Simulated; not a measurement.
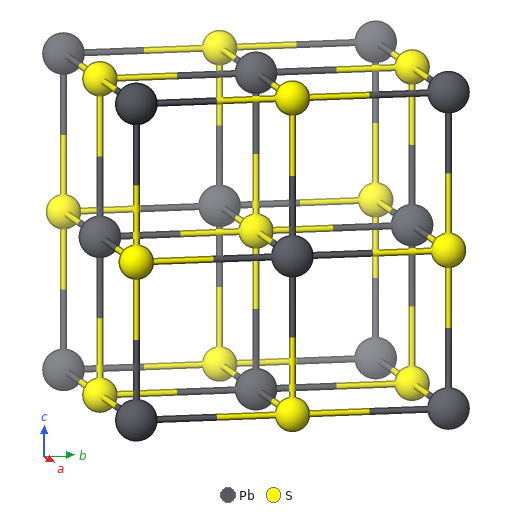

System: PbS, space group Fm-3m (No. 225). The picture shows the conventional cell.

Starting cell:
```cif
data_structure
_symmetry_space_group_name_H-M 'P 1'
_symmetry_Int_Tables_number 1
_cell_length_a 4.1931
_cell_length_b 4.1931
_cell_length_c 4.1931
_cell_angle_alpha 60.000
_cell_angle_beta 60.000
_cell_angle_gamma 60.000
_cell_volume 52.13
loop_
_atom_site_label
_atom_site_type_symbol
_atom_site_fract_x
_atom_site_fract_y
_atom_site_fract_z
_atom_site_occupancy
Pb1 Pb 0.00000 0.00000 0.00000 1
S1 S 0.50000 0.50000 0.50000 1
```

Input of one of the runs behind the figure:
```
crystal:
  lattice:
    - [0.0, 2.965, 2.965]
    - [2.965, 0.0, 2.965]
    - [2.965, 2.965, 0.0]
  atoms:
    - { symbol: Pb, position: [0.0, 0.0, 0.0] }
    - { symbol: S, position: [0.5, 0.5, 0.5] }
kpoints:
  mp_grid: { grid: [8, 8, 8] }
  band_path:
    path:
      - [0.0, 0.0, 0.0]
      - [0.5, 0.0, 0.5]
      - [0.625, 0.25, 0.625]
      - [0.375, 0.375, 0.75]
      - [0.0, 0.0, 0.0]
      - [0.5, 0.5, 0.5]
      - [0.5, 0.25, 0.75]
      - [0.5, 0.0, 0.5]
    npoints: 14
scf:
  occupations: { method: fermi_dirac, width: 0.01 }
hamiltonian:
  xc: lda
  pseudopotentials: { kind: paw }
output:
  forces: true
  stress: true
  eigenvalues: true
  efg: { contact_densities: true }
  populations: true
  bader: true
  dos: { projected: true, de: 0.2, e_range: [-14, 8] }
  write_density: true
  write_potential: true
  elf: true
  volumetric_format: npy
```

Run as:
```bash
dft run input.yaml --threads 1 --pin off --max-ram 3072MiB --backend cpu --events-out ev --progress --plain --runs-dir out
```

Computed with an electronic-structure code: periodic Kohn-Sham DFT of a crystal at fixed atoms, scaled to the stated factor times the given cell; pressure positive in compression. Level: LDA, no spin-orbit coupling.

method frozen-core PAW; relativity scalar; k mesh 8×8×8; occupations Fermi–Dirac; smearing width 0.01 eV; wave cutoff 420 eV; PAW set soft_2.

V(given) is 26.07 Å³/atom.

Describe the result: the pressure against V/V(given). The V/V(given) takes the values 0.940, 0.950, 0.960, 0.975, 0.980, 0.990, 1.000, 1.010, 1.020, 1.025, 1.040, 1.050, 1.060.

The pressure falls from 1.147 GPa at V/V(given) 0.940 to −5.291 GPa at 1.060, and changes sign near 0.958. The volume at zero pressure from a fit of the pressures is 25 Å³/atom. The bulk modulus from that fit is 62.1 GPa.

```csv
V/V(given),pressure (GPa)
0.940,1.147
0.950,0.517
0.960,-0.142
0.975,-1.105
0.980,-1.410
0.990,-1.995
1.000,-2.549
1.010,-3.072
1.020,-3.567
1.025,-3.804
1.040,-4.478
1.050,-4.896
1.060,-5.291
```

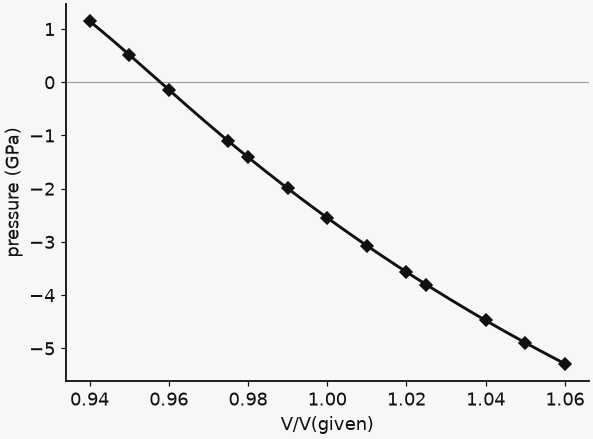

Caveats: PAW files made with PBE; no spin-orbit coupling on heavy atoms; small gap, it may come from the mesh.

Cost: 13 timed runs behind this (inputs of 2 atoms) needed 2.6 to 9.9 s of wall time each (median 2.9 s), on one thread of Arm Neoverse V2. The hosts were shared, so the times are rough. The program was a development build.
